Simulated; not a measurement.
## ZrO$_{2}$: single-point calculation

The run: single-point calculation of ZrO$_{2}$ (P4₂/nmc, 6 atoms in the cell). Method and program: DFT, PBE, plane waves, PAW.

The structure derives from an entry of the Crystallography Open Database.

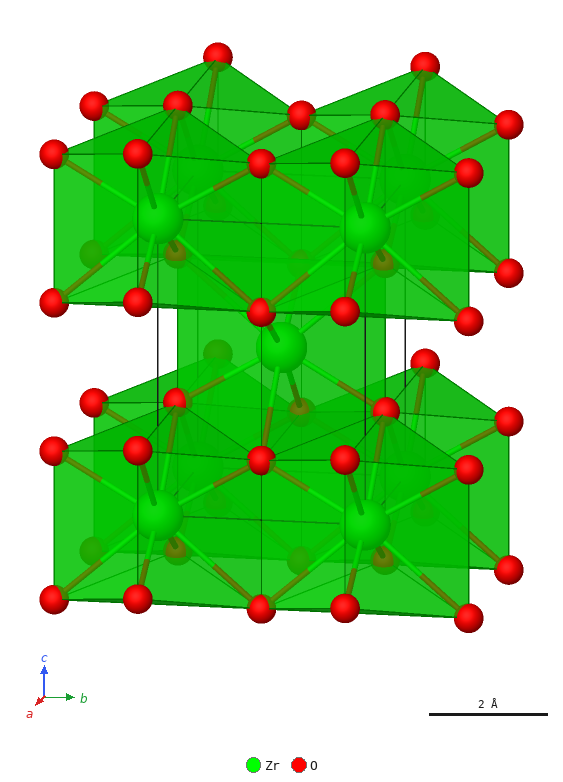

*The input geometry (polyhedral view of the cell of the calculation, seen slightly off an axis; polyhedra are completed across the faces of the cell). An atom can appear more than once, as a periodic image.*

**Input**
```yaml
crystal:
  lattice:
    - [3.590767782877, -3.198106750216e-35, 0.0]
    - [-3.198106750216e-35, 3.590767782877, 0.0]
    - [0.0, 0.0, 5.192384678683]
  atoms:
    - { symbol: Zr, position: [6.755527759093e-38, -4.358405005866e-39, 2.792356774889e-20] }
    - { symbol: Zr, position: [0.5, 0.5, 0.5] }
    - { symbol: O, position: [-6.777319784122e-37, 0.5, 0.200608631592] }
    - { symbol: O, position: [1.067809226437e-37, 0.5, 0.700608631592] }
    - { symbol: O, position: [0.5, 4.794245506453e-38, 0.299391368408] }
    - { symbol: O, position: [0.5, -1.612609852171e-37, 0.799391368408] }
basis:
  ecutwfc: 420
  ecutrho_ratio: 4
kpoints:
  mp_grid: { grid: [6, 6, 6] }
hamiltonian:
  xc: pbe
scf:
  occupations: { method: gaussian, width: 0.05 }
  max_iter: 80
output:
  forces: true
  stress: true
ecutwfc: 0.3
```

Launch command:
```bash
dft run input.yaml --threads 4 --pin off --max-ram 8192MiB --backend cpu --events-out ev --progress --plain --runs-dir out
```

**Log**
```
Error: YAML parse error: error: line 26 column 1: unknown field `ecutwfc`, expected one of crystal, accuracy, basis, kpoints, hamiltonian, magnetization, projection, total_charge, correlation, batch, efield, external_charges, scf, relax, neb, saddle, md, ramp, phonons, dielectric, real_time, elastic, magnetic_configurations, gw, evaluate, workflow, output, checkpoint, execution
  --> <input>:26:1
   |
24 |   forces: true
25 |   stress: true
26 | ecutwfc: 0.3
   | ^ unknown field `ecutwfc`, expected one of crystal, accuracy, basis, kpoints, hamiltonian, magnetization, projection, total_charge, correlation, batch, efield, external_charges, scf, relax, neb, saddle, md, ramp, phonons, dielectric, real_time, elastic, magnetic_configurations, gw, evaluate, workflow, output, checkpoint, execution
```

**Outcome**

```tsv
quantity	value
outcome	refused by the program
space group (tolerance 0.01 Å)	P4₂/nmc (137)
hardware	4 threads of Arm Neoverse V1, 24 GiB of memory available, shared host
```

**What went wrong**

This input holds a deliberate fault: a key of the basis section typed at the top level (`ecutwfc`). The program refused the input: “YAML parse error: error: line 26 column 1: unknown field `ecutwfc`, expected one of crystal, accuracy, basis, kpoints, hamiltonian, magnetization, projection, total_charge, correlation, batch, efield, external_charges, scf, relax, neb, saddle, md, ramp, phonons, dielectric, real_time, elastic, magnetic_configurations, …”

Cost: the run behind this (6 atoms in its input) lasted 0.02 s of wall time on 4 threads of Arm Neoverse V1. The machine was shared, so the time is rough. The program was a development build.
